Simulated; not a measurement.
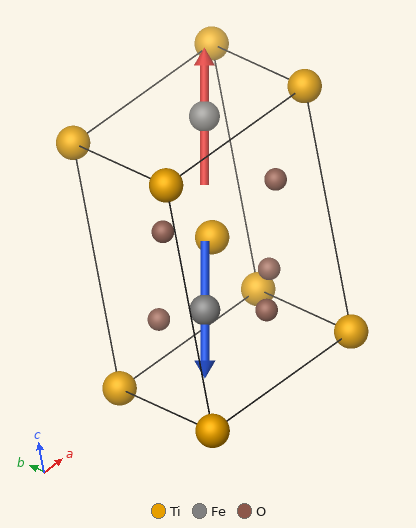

View slightly off an axis, drawn as a spheres-only model. The cell (the run's own, in a reduced setting) is drawn as a box. Arrows are the site magnetic moments above 0.25 μB (those induced on non-metal atoms are left out); longer means larger, and red and blue are up and down (without spin-orbit coupling the axis itself is arbitrary).

This is the lowest state found for TiFeO₃. Theory: DFT, PAW plane waves, PBE+U. Numerical settings: 420 eV cutoff, k-points about 0.37 Å⁻¹ apart, Fermi-Dirac smearing of 0.13 eV, U_eff = 2.15 eV on Fe d, collinear spins.

Q: Characterise the magnetic order.

A: Antiferromagnetic (within this cell). Site moments: 1 Fe +3.4 μB and 1 Fe −3.4 μB. The net spin moment of the whole cell is 0.0 μB.

The initial geometry was a structure as deposited in the Crystallography Open Database, scaled to 98.0 % of the listed volume. The final geometry of a relaxation with DFT, PAW plane waves, PBE+U is shown.

The run behind this (10 atoms in its input) needed 3.4 min of wall time on 2 threads of Arm Neoverse V1, with a peak memory of 0.54 GiB. The host was shared with other jobs. The program was a development build.
